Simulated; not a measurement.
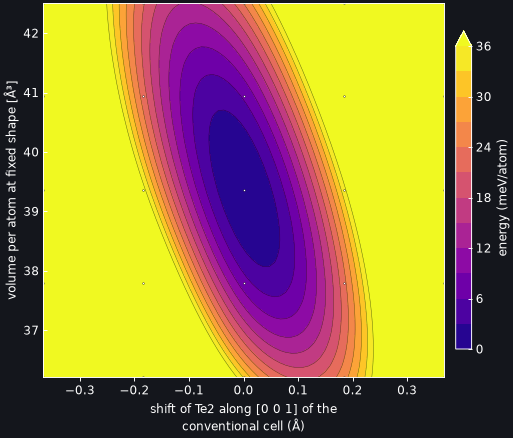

BiTeBr (P3m1, No. 156; 3 atoms in the cell). The energy is mapped over a free internal coordinate and the cell. The first coordinate is: shift of Te2 along [0 0 1] of the conventional cell, Cartesian (0 0 1), its symmetry partners moved as symmetry demands (measured in the relaxed cell); the second: volume per atom at fixed shape. Nothing is relaxed (all other coordinates fixed). Grid: 5 × 5 points. Points are written as (first, second). Energies: meV/atom, counted from the lowest grid point. Theory: DFT PBE, scalar-relativistic, plane waves, PAW. Settings: cutoff 420 eV, k-mesh 9×9×4 in the order of the run's cell vectors, gaussian smearing 0.05 eV, no spin polarisation.

In the figure: filled contours, dots at the grid points, one colour for all values above the top of the scale. Between grid points the surface is interpolated.

### Estimate the position of the minimum and the force constants in these coordinates.

The interpolated minimum is at the first coordinate ≈ 0.000 Å, volume per atom at fixed shape ≈ 39.36 Å³. The curvatures there are about 6.5 eV/Å² and 0.017 eV/(Å³)², with a cross term of about 0.21 eV/(Å·Å³) (per cell of 3 atoms). Round the minimum the valley is strongly tilted: raising the first coordinate shifts the best value of volume per atom at fixed shape downwards (coupling k₁₂/√(k₁₁k₂₂) about 0.6).

Cost: the run behind this (3 atoms in its input) took 9.3 min on one thread of Arm Neoverse N1. Launch command: `dft run input.yaml --threads 1 --pin off --max-ram 2048MiB --backend cpu --events-out ev --progress --plain --runs-dir out`. The host was shared, and the program was a development build.
